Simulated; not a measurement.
Fe

Input

```
crystal:
  lattice:
    - [-1.443, 1.443, 1.443]
    - [1.443, -1.443, 1.443]
    - [1.443, 1.443, -1.443]
  atoms:
    - { symbol: Fe, position: [0.0, 0.0, 0.0], spin: 3.0 }
hamiltonian:
  xc: pbesol
  pseudopotentials: { kind: paw }
magnetization:
  spin_polarized: true
kpoints:
  mp_grid: { grid: [13, 13, 13] }
scf:
  occupations: { method: fermi_dirac, width: 0.05 }
output:
  forces: true
  stress: true
  eigenvalues: true
  write_density: true
  write_potential: true
  elf: true
  volumetric_format: npy
```

Run with:

```sh
dft run input.yaml --threads 2 --pin off --max-ram 5632MiB --backend cpu --events-out ev --progress --plain --runs-dir out
```

Below, planes, directions and counts refer to the conventional cell (a = 2.89 Å, b = 2.89 Å, c = 2.89 Å, α = 90.00°, β = 90.00°, γ = 90.00°).

Space group Im-3m; computed pressure about −18 GPa in this cell; spin-polarised.

Level of theory: Kohn-Sham DFT of a periodic cell, PBEsol, built-in PAW.

> What will maps of the valence pseudo-density, electron localisation function and spin density show?

Fe–Fe (2.50 Å): the density is about 0.33 e/Å³ at the midpoint; the ELF is about 0.25 at the midpoint; no localised pair shows between them.
The largest spin moments sit on Fe: +2.3 μB (×2) in one cell of 2 atoms: parallel main moments, as they must be, since the calculation's own cell holds one magnetic site. The cell of the calculation (1 atoms) carries 2.3 μB of net spin moment.

> Does the calculation give a band gap?

It is gapless in this calculation (a metal or semimetal).

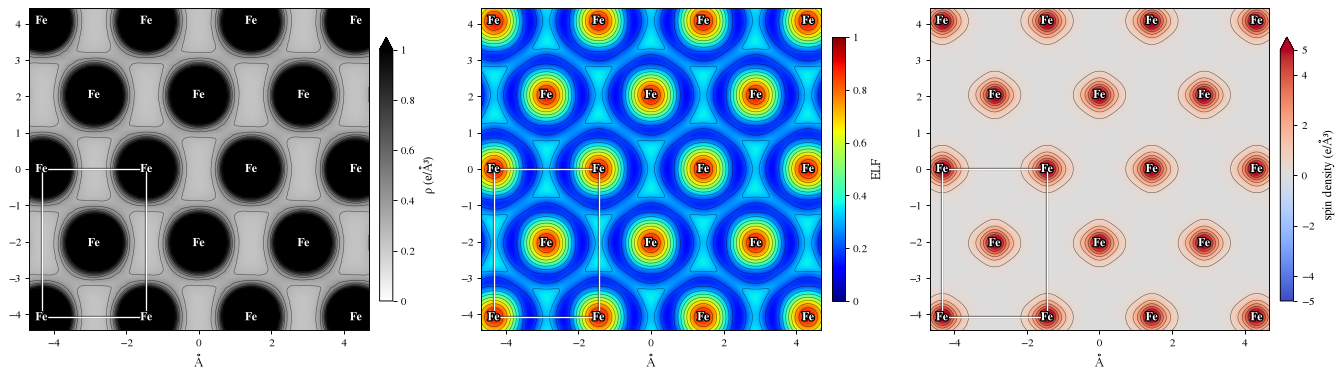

Computed valence pseudo-density, electron localisation function and spin density on the (11̄0) plane of the conventional cell, in this order. 

Timing: the PBEsol single point behind this took 2.3 s of wall time on 2 threads of Arm Neoverse V1, with a peak memory of 0.29 GiB. The host was shared with other jobs. The program was a development build.
